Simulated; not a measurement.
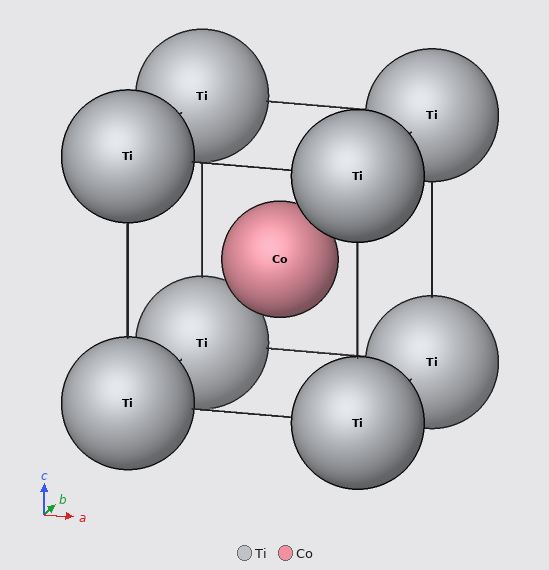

An orthographic spheres-only view of the structure, slightly off an axis. Atoms at the boundary of the conventional unit cell (the box) are drawn once for each face, edge or corner they touch.

TiCo, space group P4/mmm (No. 123), a = 2.99 Å, b = 2.99 Å, c = 3.17 Å, α = 90.00°, β = 90.00°, γ = 90.00°.

Setup: DFT PBEsol, scalar-relativistic, plane waves, PAW; E_cut = 420 eV, k-points about 0.13 Å⁻¹ apart, Gaussian smearing of 0.15 eV, collinear spins. The state is ferromagnetic, in a cell of 2 atoms.

Is it conducting or gapped at this level?

No gap: in this calculation bands cross the Fermi level.

How far is the cell from zero pressure?

The computed pressure is -15.6 GPa (stretched: it would shrink). The stress isn't hydrostatic: its largest component is 19.3 GPa in size.

Origin of the cell: a structure listed in the Materials Project. The cell was then strained or its atoms displaced on purpose. It went into a calculation with the program.

At this level of theory the cell isn't at rest (stretched, at -16 GPa), so its distances can differ from those at equilibrium, the more so the softer the solid, and its magnetic state may change on relaxation.

Time and hardware: the PBEsol single point behind this (2 atoms in its input) took 33 s of wall time on one thread of AMD EPYC 7R43 (Zen 3), with a peak memory of 0.66 GiB. Command: `dft run input.yaml --threads 1 --pin off --max-ram 2560MiB --backend cpu --events-out ev --progress --plain --runs-dir out`. The host was shared, so the time is rough. The program was a development build.
